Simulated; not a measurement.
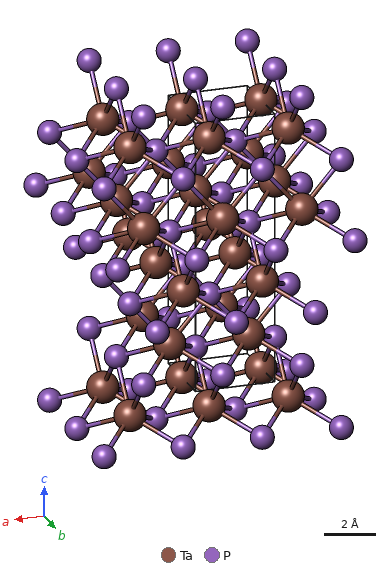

Crystalline TaP (set up in I4_1md), before the relaxation. The picture is a ball-and-stick view of the conventional cell (2 times the calculation's cell), repeated 2 × 2 × 1 with one cell outlined, seen from a free direction. Lengths and directions refer to the drawn axes.

The run lets cell and atoms move.

Computed with Kohn-Sham DFT of a periodic cell, PBEsol with D4, built-in PAW.

The input:
```yaml
crystal:
  lattice:
    - [-1.6624996, 1.6624996, 5.70069652]
    - [1.6624996, -1.6624996, 5.70069652]
    - [1.6624996, 1.6624996, -5.70069652]
  atoms:
    - { symbol: Ta, position: [0.74958442, 0.74958442, 0.0] }
    - { symbol: Ta, position: [0.49958442, 0.99958442, 0.5] }
    - { symbol: P, position: [0.16641757, 0.16641757, 0.0] }
    - { symbol: P, position: [0.91641757, 0.41641757, 0.5] }
hamiltonian:
  xc: pbesol
  pseudopotentials: { kind: paw }
  dispersion: d4
kpoints:
  mp_grid: { grid: [11, 11, 11] }
scf:
  occupations: { method: fermi_dirac, width: 0.05 }
output:
  forces: true
  stress: true
  eigenvalues: true
  write_density: true
  write_potential: true
  elf: true
  volumetric_format: npy
relax:
  f_tol: 0.01
  max_steps: 40
  cell: { stress_tol: 0.05 }
```

Run as
```bash
dft run input.yaml --threads 2 --pin off --max-ram 5632MiB --backend cpu --events-out ev --progress --plain --runs-dir out
```

### Where does the relaxation end?

The atoms keep their places relative to the cell (all moves are under 0.005 Å). Cell: a = b 3.325 → 3.300 Å (−0.8 %), c 11.401 → 11.222 Å (−1.6 %). Volume −3.1 %. Some distances before and after: Ta–Ta 3.300 → 3.255 Å, P–Ta 2.526 → 2.500 Å, Ta–Ta 3.325 → 3.300 Å. The space group stays I4_1md (No. 109). The energy falls by 40.6 meV per cell of the calculation in 3 accepted moves (4 points after the start). Largest force component: 0.013 eV/Å at the start, 0.0016 eV/Å at the end. The pressure goes from −6.44 to −0.02 GPa. At 1 point the geometry stayed and the basis and grid were re-selected for the new cell (energy shift of 0.5 meV per cell of the calculation at most each time).

Step by step:

```tsv
step	E − E(0), meV/atom	largest force component, eV/Å	pressure, GPa	volume, Å³/atom	note
0	0.00	0.0132	-6.44	15.756	
1	-3.81	0.0245	5.31	14.916	
2	-10.25	0.0010	-0.21	15.290	
3	-10.28	0.0017	-0.01	15.275	
4	-10.14	0.0016	-0.02	15.275	same geometry, new basis
```

The end point in the same view:

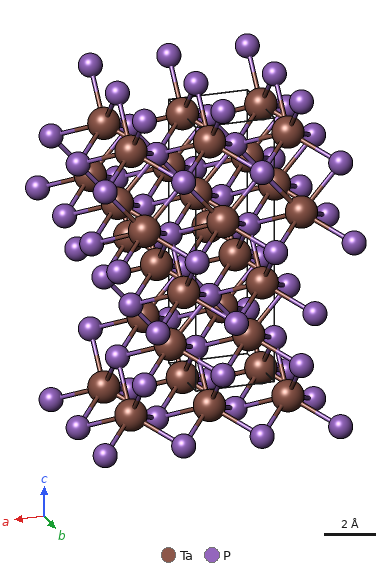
